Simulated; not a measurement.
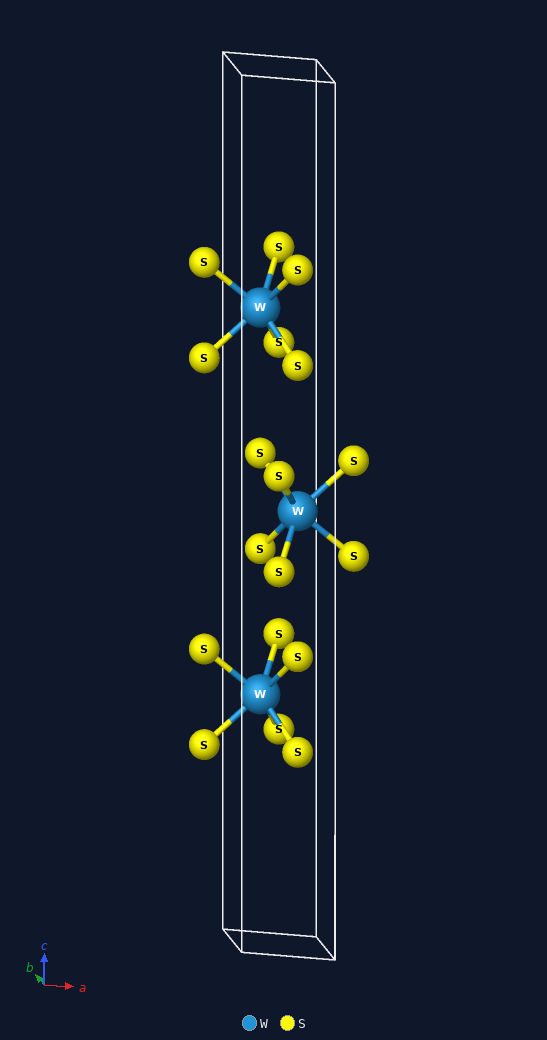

Crystal structure, ball-and-stick style, seen from the side at a slight tilt. The edges of the simulation cell are marked. Some neighbours outside the box are added.

WS2, a = 3.15 Å, b = 3.15 Å, c = 28.78 Å, α = 90.00°, β = 90.00°, γ = 120.00°.

All computed values are from DFT PBEsol, scalar-relativistic, plane waves, PAW. Settings: a plane-wave cutoff of 420 eV, the zone sampled with 12×12×1 points, Gaussian smearing of 0.02 eV, no spin polarisation.

**How large a gap does the method give, if there is one?**

A semiconductor at this level, with a gap of 1.33 eV on the k-mesh (the true edges may lie between mesh points, so the gap can be somewhat smaller).

Its origin is a structure listed in the Materials Project. Later steps of the study changed the cell or its atoms. The atoms were relaxed in a fixed cell with DFT PBEsol, scalar-relativistic, plane waves, PAW.

Time and hardware: the PBEsol relaxation behind this (9 atoms in its input) took 30 s (wall time) on 2 threads of Intel Xeon 6975P-C (Granite Rapids), with a peak memory of 0.62 GiB. The host was shared with other jobs. The program was a development build.
